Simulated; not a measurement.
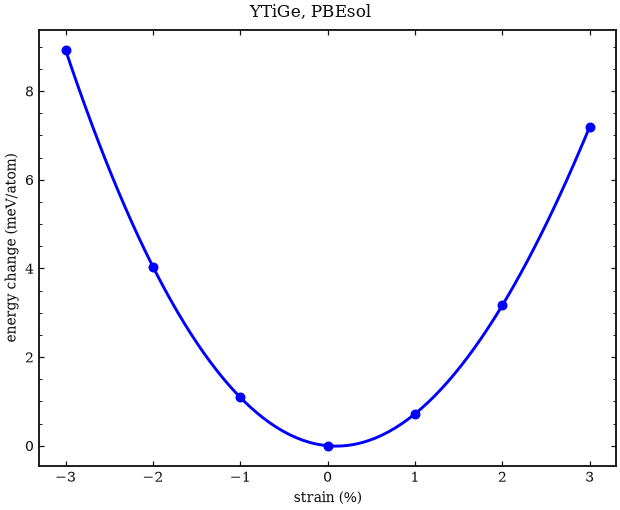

Plotted: energy change against strain for YTiGe, space group P4/nmm (No. 129).

The given structure:
```yaml
crystal:
  lattice:
    - [4.01075, 0.00000, 0.00000]
    - [0.00000, 4.01075, 0.00000]
    - [0.00000, 0.00000, 7.59028]
  atoms:
    - { symbol: Y, position: [0.50000, 0.00000, 0.65652] }
    - { symbol: Y, position: [0.00000, 0.50000, 0.34348] }
    - { symbol: Ti, position: [0.00000, 0.00000, 0.00000] }
    - { symbol: Ti, position: [0.50000, 0.50000, 0.00000] }
    - { symbol: Ge, position: [0.50000, 0.00000, 0.24299] }
    - { symbol: Ge, position: [0.00000, 0.50000, 0.75701] }
```

How it was computed, with an electronic-structure code: energy, stress and cell of a relaxed crystal along a series of strains, atoms and what the cell freedom names relaxed within the symmetry; stress is positive in compression; plane waves with PAW datasets, Γ-centred k mesh; energies extrapolated to zero smearing. Level: PBEsol, no spin polarisation.

wave cutoff 420 eV; k mesh 10×10×6; occupations Gaussian; smearing width 0.1 eV; strain kind uniaxial along c; cell freedom lengths a and b free, angles held.

From this curve and the settings, what does the calculation give for the stress zz, volume change and c/a at the same points?

The stress zz falls from 4.48 GPa at strain −3 % to −3.75 GPa at 3 %, and changes sign near 0 %. The volume change rises from −1.45 % at strain −3 % to 1.64 % at 3 %. The c/a rises from 1.8212 at strain −3 % to 1.9622 at 3 %.

```
strain (%)  stress zz (GPa)  volume change (%)     c/a
        -3             4.48              -1.45  1.8212
        -2             2.96              -1.00  1.8452
        -1             1.48              -0.54  1.8692
         0             0.03               0.00  1.8925
         1            -1.32               0.52  1.9160
         2            -2.60               1.08  1.9391
         3            -3.75               1.64  1.9622
```

Wall time of the runs with 6 atoms in the input: PBEsol single point, 31 s; PBEsol cell relaxation (6 runs), 2.3 to 3.1 min each. They ran on one thread of Arm Neoverse V2. Launch command: `dft run input.yaml --threads 1 --pin off --max-ram 2560MiB --backend cpu --events-out ev --progress --plain --runs-dir out`. The times give a sense of scale, and aren't a controlled comparison. The hosts were shared, and the program was a development build.
